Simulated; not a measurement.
# Band-structure calculation, with input and output: CsTe2O6 (part 2 of 2)

Continued. System: CsTe2O6 (R-3m, 18 atoms in the cell). Method: DFT, HSE06, plane waves, PAW, no spin polarisation; cutoff 420 eV, 4×4×4 k-mesh, fixed occupations. The structure derives from a Materials Project entry. The geometry comes from this level: r2SCAN.

Geometry of the input (Å; fractional positions):
```
3.6586  2.1123  6.1235
-3.6586  2.1123  6.1235
0.0000  -4.2246  6.1235
Cs 0.8773  0.8773  0.8773
Cs 0.1227  0.1227  0.1227
Te 0.5000  0.0000  0.5000
Te 0.5000  0.5000  -0.0000
Te 0.5000  0.5000  0.5000
Te 0.0000  0.5000  0.5000
O  0.5748  0.1849  0.1849
O  0.8378  0.4289  0.4289
O  0.8151  0.4252  0.8151
O  0.1849  0.5748  0.1849
O  0.4289  0.4289  0.8378
O  0.4252  0.8151  0.8151
O  0.4289  0.8378  0.4289
O  0.5711  0.1622  0.5711
O  0.8151  0.8151  0.4252
O  0.5711  0.5711  0.1622
O  0.1622  0.5711  0.5711
O  0.1849  0.1849  0.5748
```

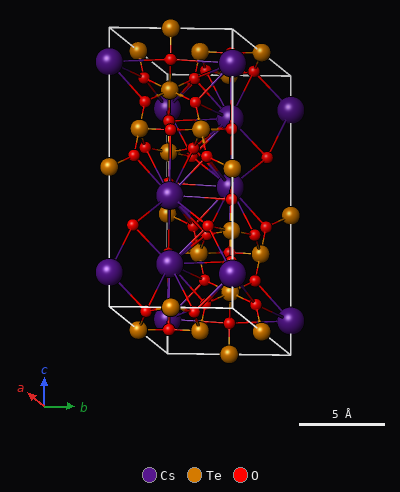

**Figure 1.** The structure as given in the input (ball-and-stick view of the cell 3 times as large as that of the calculation, set on its symmetry axes, seen at an oblique angle). An atom can appear more than once, as a periodic image.

Output, continued
```
SCF iter   1: F=—  HF=-46085.232540 eV  |F-HF|=—  |Δ(HF+E_count)|=         —  Δρ=1.20e-4  dr2=4.07e-5  ethr=1.65e-6  ⟨swp⟩=3.7  Hψ=2488  notcnv=0
preconditioner: auto → none  [insulator: Δε(μ)=1.538 eV  Ē_g=14.637 eV  n_scr=64 (ndim 8)  ℏωp=23.5 eV  f_vac=0.091]
SCF iter   2: F=—  HF=-46085.232537 eV  |F-HF|=—  |Δ(HF+E_count)|=   3.18e-6  Δρ=3.87e-5  dr2=1.99e-6  ethr=2.15e-8  ⟨swp⟩=4.8  Hψ=3504  notcnv=0
SCF iter   3: F=—  HF=-46085.232541 eV  |F-HF|=—  |Δ(HF+E_count)|=   4.26e-6  Δρ=1.92e-5  dr2=4.63e-7  ethr=8.37e-10  ⟨swp⟩=7.0  Hψ=3537  notcnv=0  defer=15
SCF iter   4: F=—  HF=-46085.232541 eV  |F-HF|=—  |Δ(HF+E_count)|=   9.96e-8  Δρ=4.79e-6  dr2=3.32e-8  ethr=2.60e-10  ⟨swp⟩=3.1  Hψ=2697  notcnv=0
SCF iter   5: F=—  HF=-46085.232541 eV  |F-HF|=—  |Δ(HF+E_count)|=   1.40e-7  Δρ=3.09e-6  dr2=1.82e-8  ethr=1.12e-11  ⟨swp⟩=7.8  Hψ=3987  notcnv=0  defer=19
SCF iter   6: F=-46085.232541 eV  HF=-46085.232541 eV  |F-HF|=1.53e-10  |Δ(HF+E_count)|=   6.29e-9  Δρ=3.11e-7  dr2=7.53e-10  ethr=1.12e-11  ⟨swp⟩=4.0  Hψ=3055  notcnv=0
SCF 3 converged in 6 iterations: F = -46085.232541 eV  dr2 = 7.53e-10
  Residual-converged pass: ⟨swp⟩=3.0  Hψ=2734  notcnv=0  max |occ|·‖R‖ = 1.2e-6 eV (tolerance 1.3e-6 eV)  dr2=7.57e-10  dr2_onsite=1.98e-11  max |Δocc| = 0.0e0
hybrid outer 2: dexx = +5.956e-6 eV, tail = 8.63e-8 eV, Δε = 3.70e-3 eV (about 8.53e-5 eV left of the loop's levels), ΔF = 1.65e-2 eV/Å (tail 1.79e-3)
Exchange kernel: α = 0.2500, screened, ω = 0.2079 Å⁻¹, Wigner–Seitz truncation, v(0) = 1046.9245 eV·Å³, q-mesh 4×4×4, nearest image of the exchange supercell L = 29.27 Å, pair-density grid 30×30×30, without the augmentation charges, whose exchange is taken in its separable form by FFT convolution over the k-point mesh (sized by the pseudopotential files, 45×45×45 at the most), smooth part of the exact exchange by density-matrix convolution in up to 10.62 GiB of GPU memory as planned if the GPU has room (build and FFT work areas not counted)
Frozen-core exchange: fock
SCF iter   1: F=—  HF=-46085.232542 eV  |F-HF|=—  |Δ(HF+E_count)|=         —  Δρ=2.39e-6  dr2=3.96e-9  ethr=2.80e-10  ⟨swp⟩=7.9  Hψ=2949  notcnv=0
SCF iter   2: F=-46085.232542 eV  HF=-46085.232542 eV  |F-HF|=2.91e-11  |Δ(HF+E_count)|=  4.73e-10  Δρ=3.92e-7  dr2=4.99e-10  ethr=2.32e-12  ⟨swp⟩=4.9  Hψ=3509  notcnv=0
SCF 4 converged in 2 iterations: F = -46085.232542 eV  dr2 = 4.99e-10
  Residual-converged pass: ⟨swp⟩=2.5  Hψ=2336  notcnv=0  max |occ|·‖R‖ = 1.4e-6 eV (tolerance 1.4e-6 eV)  dr2=5.01e-10  dr2_onsite=3.67e-11  max |Δocc| = 0.0e0
hybrid outer 3: dexx = +3.618e-9 eV, tail = 1.12e-9 eV, Δε = 4.53e-5 eV (about 6.12e-6 eV left of the loop's levels), ΔF = 8.53e-5 eV/Å (tail 2.04e-4)
the search or the solves at the SCF's close seem to have found levels that the self-consistency loop had missed (the run counts 2). By its estimate they hold under 1e-12 electrons; where the run keeps them, the occupations were computed again with them
NSCF: frozen V_eff on 9 k-points
hybrid SCF converged: 3 outer / 15 inner (+6 warm-up), last move |dexx| = 3.62e-9 eV, tail = 1.12e-9 eV
Stability not checked: this state was not tested for a lower state beside it, because the functional holds exact exchange (a hybrid, or Hartree-Fock), whose exchange loop this test does not read (fock_operator; see scf.lower_state_search)
Free energy (F): -46085.232542 eV
Frozen-core exchange: fock
Harris-Foulkes:  -46085.232542 eV  (|F-HF|=2.91e-11)
Internal energy: -46085.232542 eV  (E = F + TS)
E sigma→0 (E₀):  -46085.232542 eV
Fermi energy:    7.469425 eV
--- Per-component energies (eV) ---
  E_band       = -1595.635087
  E_kinetic    = 3141.673467
  E_local      = -13549.950531  (includes V_loc(G=0)·N_el)
  E_nonlocal   = -618.589568
  E_hartree    = 6780.863183
  E_xc         = -1391.659191
  E_vxc        = -1439.881425  (∫ρ·V_xc dr)
  E_exx        = -447.968556  (= α·E_x^exact, valence–valence)
  E_paw        = -30616.873619  (= ΣΔE_a)
  E_vpaw       = -1794.705064  (= ΣTr[D̂ρ^β])
  E_aug_tail   = 0.028560  (compensation charges beyond the density's cutoff)
  E_ewald      = -9381.397930
  E_core_change = -1.358357  (= ΣΔE_core)
  E_smearing   = -0.000000  (= −TS)
  E_closure    = 0.000001  (closes the sum)
  Σ components = -46085.232542   (vs F -46085.232542, Δ=0.00e0)
--- Forces (eV/Å), atoms counted from 1 ---
  atom   1  Cs     0.00000000     0.00000000    -0.00896827
  atom   2  Cs    -0.00000000    -0.00000000     0.00896827
  atom   3  Te    -0.00000000    -0.00000000    -0.00000000
  atom   4  Te     0.00000000    -0.00000000     0.00000000
  atom   5  Te    -0.00000000    -0.00000000     0.00000000
  atom   6  Te     0.00000000     0.00000000     0.00000000
  atom   7  O     -0.15096012    -0.08715686     0.10953917
  atom   8  O      0.00079937     0.00046152     0.37435742
  atom   9  O     -0.15096012     0.08715686    -0.10953917
  atom  10  O      0.15096012    -0.08715686     0.10953917
  atom  11  O      0.00000000    -0.00092304     0.37435742
  atom  12  O      0.15096012     0.08715686    -0.10953917
  atom  13  O     -0.00079937     0.00046152     0.37435742
  atom  14  O      0.00079937    -0.00046152    -0.37435742
  atom  15  O      0.00000000    -0.17431373    -0.10953917
  atom  16  O     -0.00000000     0.00092304    -0.37435742
  atom  17  O     -0.00079937    -0.00046152    -0.37435742
  atom  18  O     -0.00000000     0.17431373     0.10953917
  max |Σ_I F_I| component: 2.08e-16 eV/Å
--- Stress (GPa, compression-positive) ---
       -1.143016       0.000000       0.000000
        0.000000      -1.143016       0.000000
        0.000000       0.000000      -1.740206
  P = ⅓ Tr σ = -1.3421 GPa (-13.421 kbar)
--- Band table (eV; the first three rows and the last of 13) ---
  k-point 0: bands = ["-34.3398", "-34.3398", "-34.2944", "-34.2766", "-34.2615", "-34.2615", "-34.1789", "-34.1665", "-34.1665", "-34.1044", "-34.1044", "-34.0992", "-34.0963", "-34.0896", "-34.0896", "-33.4534", "-33.4534", "-33.3990", "-33.3990", "-33.3892", "-16.3981", "-14.4915", "-14.4915", "-14.1877", "-14.1649", "-14.0046", "-14.0046", "-13.9203", "-13.5240", "-13.4345", "-13.4345", "-13.3149", "-12.2216", "-12.2216", "-5.3522", "-5.3081", "-5.3081", "-2.2962", "-1.6592", "-1.6592", "-0.9759", "-0.9759", "-0.7165", "-0.6065", "-0.3855", "-0.3855", "-0.3617", "0.1017", "0.1656", "0.1656", "0.7477", "2.3458", "2.4910", "2.4910", "2.7903", "2.7903", "2.8430", "3.2383", "3.4230", "3.4230", "3.7961", "3.7961", "3.9867", "3.9867", "4.1484", "4.1952", "4.1952", "4.2947", "4.3284", "4.3284", "4.3771", "4.3923", "4.3923", "4.6952", "4.9251", "4.9251", "5.6444", "10.6554", "11.7595", "11.7595", "12.4938", "12.4938", "13.0246", "13.8288", "14.1501"]
  k-point 1: bands = ["-34.3390", "-34.3335", "-34.3000", "-34.2747", "-34.2637", "-34.2620", "-34.1774", "-34.1682", "-34.1666", "-34.1043", "-34.1037", "-34.0998", "-34.0955", "-34.0905", "-34.0897", "-33.4535", "-33.4533", "-33.3990", "-33.3990", "-33.3892", "-16.2606", "-15.0734", "-14.6887", "-14.2043", "-14.1696", "-13.9649", "-13.7401", "-13.6399", "-13.4861", "-13.4342", "-13.3837", "-12.9544", "-12.3875", "-12.3364", "-5.6168", "-5.5846", "-5.3346", "-1.9707", "-1.7722", "-1.3313", "-1.0274", "-0.7964", "-0.6167", "-0.4414", "-0.3262", "-0.3226", "-0.3135", "0.1013", "0.1211", "0.5873", "0.8091", "2.0024", "2.1118", "2.3722", "2.4773", "2.5339", "2.7281", "3.2781", "3.3340", "3.4636", "3.6156", "3.7695", "3.8404", "3.9043", "3.9240", "4.0835", "4.2336", "4.3004", "4.3204", "4.3684", "4.4320", "4.5886", "4.6394", "4.7999", "4.8534", "4.9830", "6.3836", "10.2192", "11.5706", "11.6289", "12.4728", "12.4807", "13.2276", "14.2087", "14.4905"]
  k-point 2: bands = ["-34.3382", "-34.3229", "-34.3100", "-34.2712", "-34.2675", "-34.2624", "-34.1749", "-34.1710", "-34.1668", "-34.1042", "-34.1024", "-34.1011", "-34.0940", "-34.0921", "-34.0899", "-33.4536", "-33.4533", "-33.3990", "-33.3990", "-33.3892", "-15.9956", "-15.5688", "-14.8034", "-14.2159", "-14.1762", "-13.9533", "-13.8501", "-13.4781", "-13.4385", "-13.2437", "-12.9472", "-12.7408", "-12.6634", "-12.5565", "-5.8600", "-5.7857", "-5.3591", "-2.1437", "-1.8832", "-1.0916", "-0.8707", "-0.5078", "-0.3308", "-0.2659", "-0.2592", "-0.0875", "-0.0551", "0.5641", "0.6207", "0.6321", "0.7799", "0.8521", "1.1937", "2.2453", "2.6518", "2.7719", "2.8141", "2.8671", "2.9375", "3.2020", "3.4366", "3.7938", "3.7987", "3.8405", "3.9160", "4.0304", "4.1577", "4.3358", "4.3861", "4.3944", "4.4542", "4.7014", "4.7033", "4.9492", "4.9901", "5.0180", "7.2353", "10.0076", "10.6510", "11.5904", "12.3522", "12.6612", "13.7690", "14.5840", "14.6942"]
  k-point 12: bands = ["-34.3398", "-34.3398", "-34.2944", "-34.2765", "-34.2611", "-34.2611", "-34.1788", "-34.1665", "-34.1665", "-34.1044", "-34.1044", "-34.0992", "-34.0962", "-34.0895", "-34.0895", "-33.4537", "-33.4537", "-33.3991", "-33.3991", "-33.3893", "-16.2818", "-14.6019", "-14.6019", "-14.4908", "-14.1714", "-14.1040", "-14.0054", "-14.0054", "-13.8734", "-13.0949", "-13.0949", "-12.4499", "-12.4301", "-12.4301", "-5.6623", "-5.6623", "-5.4048", "-2.2885", "-1.9096", "-1.5329", "-1.5329", "-0.3586", "-0.3173", "-0.2967", "-0.2967", "-0.1027", "-0.1027", "0.7741", "0.7741", "0.9848", "1.0868", "1.2167", "1.2167", "2.1294", "2.3899", "2.7821", "2.7821", "3.0152", "3.0152", "3.1914", "3.5340", "3.8744", "3.8744", "3.9169", "3.9169", "3.9907", "3.9907", "4.2442", "4.3010", "4.3010", "4.5272", "4.5637", "4.5637", "4.8738", "5.1222", "5.1222", "7.4612", "9.0075", "11.2056", "11.2056", "13.3744", "13.3744", "13.3929", "14.5492", "14.7986"]
```

File rho_z.tsv
```
# z_ang	rho[e/angstrom^3]
# format = dft-planar-average/11
# lattice	3.658621956	2.112306371	6.123533970
# lattice	-3.658621956	2.112306371	6.123533970
# lattice	0.000000000	-4.224612742	6.123533970
# sites	18
# site	55	0.000000000	0.000000000	16.116767810
# site	55	0.000000000	0.000000000	2.253834099
# site	52	1.829310978	-1.056153186	6.123533970
# site	52	0.000000000	2.112306371	6.123533970
# site	52	0.000000000	0.000000000	9.185300954
# site	52	-1.829310978	-1.056153186	6.123533970
# site	8	1.426657818	0.823681275	5.784081771
# site	8	1.495717195	0.863552725	10.383471070
# site	8	1.426657818	-0.823681275	12.586520138
# site	8	-1.426657818	0.823681275	5.784081771
# site	8	0.000000000	-1.727105450	10.383471070
# site	8	-1.426657818	-0.823681275	12.586520138
# site	8	-1.495717195	0.863552725	10.383471070
# site	8	1.495717195	-0.863552725	7.987130838
# site	8	0.000000000	1.647362551	12.586520138
# site	8	0.000000000	1.727105450	7.987130838
# site	8	-1.495717195	-0.863552725	7.987130838
# site	8	0.000000000	-1.647362551	5.784081771
0.000000	4.664447e-1
0.148788	4.538808e-1
0.297577	4.224949e-1
0.446365	3.883328e-1
0.595154	3.719416e-1
0.743942	3.890390e-1
0.892731	4.388083e-1
1.041519	5.013055e-1
1.190308	5.475976e-1
1.339096	5.553824e-1
1.487885	5.183549e-1
1.636673	4.473758e-1
1.785462	3.639413e-1
1.934250	2.896328e-1
2.083039	2.401805e-1
2.231827	2.223274e-1
2.380616	2.379421e-1
2.529404	2.905253e-1
2.678192	3.809702e-1
2.826981	5.055096e-1
2.975769	6.604443e-1
3.124558	8.420081e-1
3.273346	1.036283e0
3.422135	1.210399e0
3.570923	1.327401e0
3.719712	1.367727e0
3.868500	1.327401e0
4.017289	1.210399e0
4.166077	1.036283e0
4.314866	8.420081e-1
4.463654	6.604443e-1
4.612443	5.055096e-1
4.761231	3.809702e-1
4.910019	2.905253e-1
5.058808	2.379421e-1
5.207596	2.223274e-1
5.356385	2.401805e-1
5.505173	2.896328e-1
5.653962	3.639413e-1
5.802750	4.473758e-1
5.951539	5.183549e-1
6.100327	5.553824e-1
6.249116	5.475976e-1
6.397904	5.013055e-1
6.546693	4.388083e-1
6.695481	3.890390e-1
6.844270	3.719416e-1
6.993058	3.883328e-1
7.141847	4.224949e-1
7.290635	4.538808e-1
```

File v_z.tsv
```
# z_ang	v_es[eV]	v_tot[eV]
# format = dft-planar-average/11
# xc	hse06
# density_cutoff_ev	1680
# datasets	Cs=:simpson_from_first_knot:soft:fock:shift=0	Te=:simpson_from_first_knot:soft:fock:shift=0	O=:simpson_from_first_knot:soft:fock:shift=0
# lattice	3.658621956	2.112306371	6.123533970
# lattice	-3.658621956	2.112306371	6.123533970
# lattice	0.000000000	-4.224612742	6.123533970
# sites	18
# site	55	0.000000000	0.000000000	16.116767810
# site	55	0.000000000	0.000000000	2.253834099
# site	52	1.829310978	-1.056153186	6.123533970
# site	52	0.000000000	2.112306371	6.123533970
# site	52	0.000000000	0.000000000	9.185300954
# site	52	-1.829310978	-1.056153186	6.123533970
# site	8	1.426657818	0.823681275	5.784081771
# site	8	1.495717195	0.863552725	10.383471070
# site	8	1.426657818	-0.823681275	12.586520138
# site	8	-1.426657818	0.823681275	5.784081771
# site	8	0.000000000	-1.727105450	10.383471070
# site	8	-1.426657818	-0.823681275	12.586520138
# site	8	-1.495717195	0.863552725	10.383471070
# site	8	1.495717195	-0.863552725	7.987130838
# site	8	0.000000000	1.647362551	12.586520138
# site	8	0.000000000	1.727105450	7.987130838
# site	8	-1.495717195	-0.863552725	7.987130838
# site	8	0.000000000	-1.647362551	5.784081771
0.000000	7.741895e0	5.718132e-1
0.148788	7.696384e0	4.946236e-1
0.297577	7.544007e0	2.446730e-1
0.446365	7.207928e0	-2.345994e-1
0.595154	6.571155e0	-1.032936e0
0.743942	5.826484e0	-1.921333e0
0.892731	5.285119e0	-2.566856e0
1.041519	5.045608e0	-2.880892e0
1.190308	5.108170e0	-2.825400e0
1.339096	5.441106e0	-2.421571e0
1.487885	6.000586e0	-1.735372e0
1.636673	6.779482e0	-7.732093e-1
1.785462	7.707240e0	3.585334e-1
1.934250	8.666409e0	1.493967e0
2.083039	9.435228e0	2.365079e0
2.231827	9.689520e0	2.613192e0
2.380616	8.970457e0	1.744478e0
2.529404	7.329934e0	-1.858216e-1
2.678192	5.450459e0	-2.426316e0
2.826981	3.854710e0	-4.449651e0
2.975769	2.900982e0	-5.879811e0
3.124558	2.748335e0	-6.504303e0
3.273346	3.372420e0	-6.302966e0
3.422135	4.309804e0	-5.666249e0
3.570923	4.943733e0	-5.249951e0
3.719712	5.146597e0	-5.153180e0
3.868500	4.943733e0	-5.249951e0
4.017289	4.309804e0	-5.666249e0
4.166077	3.372420e0	-6.302966e0
4.314866	2.748335e0	-6.504303e0
4.463654	2.900982e0	-5.879811e0
4.612443	3.854710e0	-4.449651e0
4.761231	5.450459e0	-2.426316e0
4.910019	7.329934e0	-1.858216e-1
5.058808	8.970457e0	1.744478e0
5.207596	9.689520e0	2.613192e0
5.356385	9.435228e0	2.365079e0
5.505173	8.666409e0	1.493967e0
5.653962	7.707240e0	3.585334e-1
5.802750	6.779482e0	-7.732093e-1
5.951539	6.000586e0	-1.735372e0
6.100327	5.441106e0	-2.421571e0
6.249116	5.108170e0	-2.825400e0
6.397904	5.045608e0	-2.880892e0
6.546693	5.285119e0	-2.566856e0
6.695481	5.826484e0	-1.921333e0
6.844270	6.571155e0	-1.032936e0
6.993058	7.207928e0	-2.345994e-1
7.141847	7.544007e0	2.446730e-1
7.290635	7.696384e0	4.946236e-1
```

Summary

```json
{"quantity": "outcome", "value": "converged"}
{"quantity": "space group (tolerance 0.01 Å)", "value": "R-3m (166)"}
{"quantity": "electrons treated", "value": "154"}
{"quantity": "free energy", "value": "−46085.2325 eV"}
{"quantity": "Fermi energy", "value": "7.469 eV"}
{"quantity": "gap on the k-point mesh", "value": "1.54 eV"}
{"quantity": "pressure", "value": "−1.34 GPa"}
{"quantity": "largest force (length of the vector)", "value": "0.374 eV/Å"}
{"quantity": "hardware", "value": "1 × NVIDIA H100 80GB HBM3, 4 threads of AMD EPYC (Zen 3), 1656 GiB of memory available, shared host"}
{"quantity": "wall time", "value": "2.3 min (CPU time 7.2 min)"}
{"quantity": "peak memory", "value": "5.8 GiB"}
```

The program warns: the exchange loop's threshold is looser than advised for the stress; the SCF threshold is looser than advised for the printed stress. Spin-orbit coupling is left out, which matters for Te.
